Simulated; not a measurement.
System: NiHO₂, space group P3m1 (No. 156).

Starting cell:
```
CELL_PARAMETERS angstrom
2.97856 0.00000 0.00000
-1.48928 2.57951 0.00000
0.00000 0.00000 4.57925
ATOMIC_POSITIONS crystal
Ni 0.33333 0.66667 0.00710
H 0.66667 0.33333 0.44356
O 0.00000 0.00000 0.79053
O 0.66667 0.33333 0.22883
```

One of the inputs:
```
crystal:
  lattice:
    - [2.9785592401, 0.0, 0.0]
    - [-1.4892796201, 2.5795079686, 0.0]
    - [0.0, 0.0, 4.5792495831]
  atoms:
    - { symbol: Ni, position: [0.3333333333, 0.6666666667, 0.007101], spin: 2.0 }
    - { symbol: H, position: [0.6666666667, 0.3333333333, 0.443563] }
    - { symbol: O, position: [0.0, 0.0, 0.790532], spin: 1.0 }
    - { symbol: O, position: [0.6666666667, 0.3333333333, 0.228834] }
basis:
  ecutwfc: 420
kpoints:
  mp_grid: { grid: [18, 18, 10] }
hamiltonian:
  xc: pbe
scf:
  occupations: { method: gaussian, width: 0.1 }
  lower_state_search: "off"
output:
  forces: true
  stress: true
  eigenvalues: true
  populations: true
magnetization:
  spin_polarized: true
relax:
  adjacent_minimum: "off"
  f_tol: 0.01
  max_steps: 60
  cell: { stress_tol: 0.05 }
```

Run as:
```bash
dft run input.yaml --threads 1 --pin off --max-ram 2560MiB --backend cpu --events-out ev --progress --plain --runs-dir out
```

How it was computed, with an electronic-structure code: several magnetic starts of one crystal ranked with cell and atoms relaxed in each order, signs over the magnetic atoms (u up, d down); plane-wave DFT of a periodic cell. Level: PBE.

cell charge 0 e; exact exchange fraction 0; potentials PAW default; wave cutoff 420 eV; k mesh 18x18x10; occupation rule Gaussian; occupation width 0.1 eV.

Describe the result: the energy above the lowest of each magnetic start. The cases: non-magnetic; ferromagnetic.

Among these starts the lowest is ferromagnetic; non-magnetic is 41.3 meV/atom higher.

```tsv
magnetic start	energy above the lowest (meV/atom)	largest site moment (μB)	final order
non-magnetic	41.3	0.000	non-magnetic
ferromagnetic	0.0	0.792	ferromagnetic
```

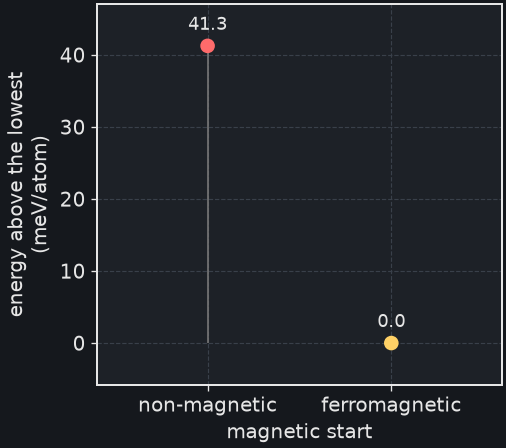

Of two timed runs behind this (PBE cell relaxation; inputs of 4 atoms), the shorter needed 3.7 min of wall time and the longer 8.2 min, on one thread of Arm Neoverse V2. The hosts were shared, and the program was a development build.
